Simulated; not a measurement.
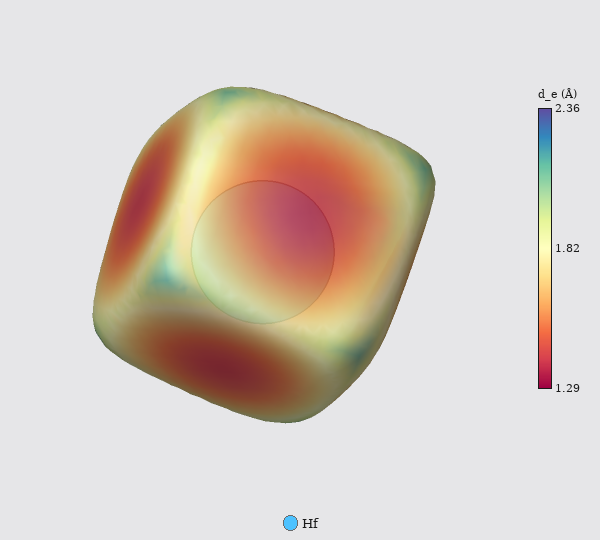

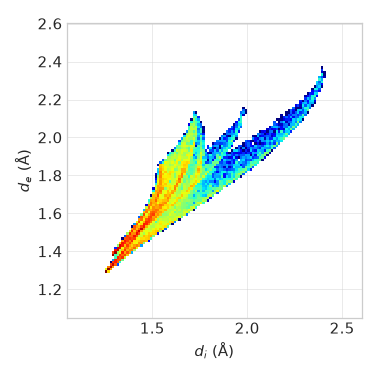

Hirshfeld surface computed for one Hf atom in HfSeS in space group P3m1, coloured by d_e. The second picture is its fingerprint plot, coloured by area on a logarithmic scale (blue little, red much).

The surface is where the fragment's share of the procrystal density (the sum of the densities of spherically averaged neutral Hartree-Fock atoms) equals one half. d_i and d_e are the distances from the surface to the nearest nucleus inside and outside. From Rb on the atoms have core potentials, so only their outer electrons count.

Source of the atomic positions: the input geometry of an electronic-structure calculation (not necessarily at equilibrium).

```cif
data_structure
_symmetry_space_group_name_H-M 'P3m1'
_symmetry_Int_Tables_number 156
_cell_length_a 3.7020
_cell_length_b 3.7020
_cell_length_c 6.2832
_cell_angle_alpha 90.000
_cell_angle_beta 90.000
_cell_angle_gamma 120.000
_cell_volume 74.57
loop_
_atom_site_label
_atom_site_type_symbol
_atom_site_symmetry_multiplicity
_atom_site_Wyckoff_symbol
_atom_site_fract_x
_atom_site_fract_y
_atom_site_fract_z
_atom_site_occupancy
Hf1 Hf 1 b 0.33333 0.66667 0.01188 1
Se1 Se 1 a 0.00000 0.00000 0.75752 1
S1 S 1 c 0.66667 0.33333 0.23061 1
```

What is the shortest distance from the fragment to an atom outside it?

Hf–S, 2.54 Å.

How is the surface shared among contacts (nearest atom inside ··· nearest atom outside)?

Hf···S 55 %, Hf···Se 45 %. The surface faces 6 neighbours with more than 2 % of its area each: 3 S + 3 Se.

Give the size and shape of the surface.

It encloses about 15.2 Å³, has an area of about 33 Å² and a globularity of 0.90 (1 for a sphere).

Where does the fingerprint reach closest to the origin?

The smallest d_i + d_e is about 2.5 Å, which belongs to the shortest contact, Hf···S at 2.54 Å; d_e runs from 1.29 to 2.36 Å.

Time and hardware: the PBE+D3(BJ) single point behind this (18 atoms in its input) needed 10 s of wall time on 4 threads (processor not recorded). Launch command: `dft run input.yaml --threads 4 --pin off --max-ram 5120MiB --backend cpu --events-out ev --progress --plain --runs-dir out`. The program was a development build.
